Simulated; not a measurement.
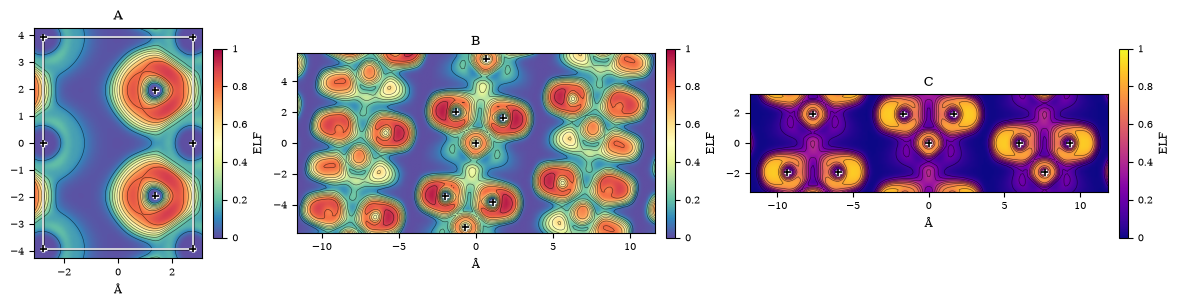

The ELF of 3 systems, each on a plane through atoms (crosses mark nuclei in the plane).

These are results of an electronic-structure code, DFT PBE, scalar-relativistic, plane waves, PAW, not measurements.

System 1: ZnS, the (110) plane of the conventional cell. Space group F-43m; changed on purpose from its base cell (volume × 1.06); computed pressure about −4 GPa in this cell.

```yaml
crystal:
  lattice:
    - [5.54971, 0.00000, 0.00000]
    - [0.00000, 0.00000, -5.54971]
    - [0.00000, 5.54971, 0.00000]
  atoms:
    - { symbol: Zn, position: [0.25000, 0.75000, 0.25000] }
    - { symbol: Zn, position: [0.75000, 0.75000, 0.75000] }
    - { symbol: Zn, position: [0.75000, 0.25000, 0.25000] }
    - { symbol: Zn, position: [0.25000, 0.25000, 0.75000] }
    - { symbol: S, position: [0.50000, 0.50000, 0.00000] }
    - { symbol: S, position: [0.00000, 0.50000, 0.50000] }
    - { symbol: S, position: [0.00000, 0.00000, 0.00000] }
    - { symbol: S, position: [0.50000, 0.00000, 0.50000] }
```

System 2: MoS2, the (111) plane of the conventional cell. Space group R3m; a structure from a database of computed crystals, not necessarily the ambient phase; computed without spin polarisation.

```
Mo S
1.0
     3.18518    0.00000    0.00000
    -1.59259    2.75844    0.00000
     0.00000    0.00000   22.31497
Mo S
3 6
Direct
  0.66667 0.33333 0.33311
  0.33333 0.66667 0.66644
  0.00000 0.00000 0.99978
  0.33333 0.66667 0.06980
  0.00000 0.00000 0.40313
  0.66667 0.33333 0.73647
  0.00000 0.00000 0.26309
  0.66667 0.33333 0.59642
  0.33333 0.66667 0.92976
```

System 3: MoSe2, the (110) plane of the conventional cell. Space group R3m; computed without spin polarisation.

```xyz
9
Lattice="3.3191 0.0000 0.0000 -1.6595 2.8744 0.0000 0.0000 0.0000 22.9573" Properties=species:S:1:pos:R:3 pbc="T T T"
Mo    1.6595    0.9581    7.6473
Mo    0.0000    1.9163   15.2997
Mo    0.0000    0.0000   22.9522
Se    0.0000    1.9163    1.6637
Se    0.0000    0.0000    9.3163
Se    1.6595    0.9581   16.9687
Se    0.0000    0.0000    5.9785
Se    1.6595    0.9581   13.6309
Se    0.0000    1.9163   21.2832
```

Which map belongs to which system?

Panel A is system 1, ZnS: the plane holds Zn and S. Zn–S (2.40 Å): the ELF peaks at about 0.90 in the valence shell of S, 0.8 Å from its nucleus, and is about 0.55 at the midpoint. Panel B is system 2, MoS2: the plane holds Mo and S. Mo–S (2.41 Å): the ELF peaks at about 0.85 in the valence shell of S, 0.8 Å from its nucleus, and is about 0.45 at the midpoint. Panel C is system 3, MoSe2: the plane holds Mo and Se. Mo–Se (2.54 Å): the ELF is about 0.50 at the midpoint.

Wall times: PBE single point (2 atoms), 3.9 s; PBE cell relaxation (2 runs, 3 atoms), 3.8 to 4.6 min each. They ran on one thread of various Arm Neoverse and Intel Xeon processors. Launch command: `dft run input.yaml --threads 1 --pin off --max-ram 2560MiB --backend cpu --events-out ev --progress --plain --runs-dir out`. This isn't a like-for-like benchmark. The hosts were shared with other jobs. The program was a development build.
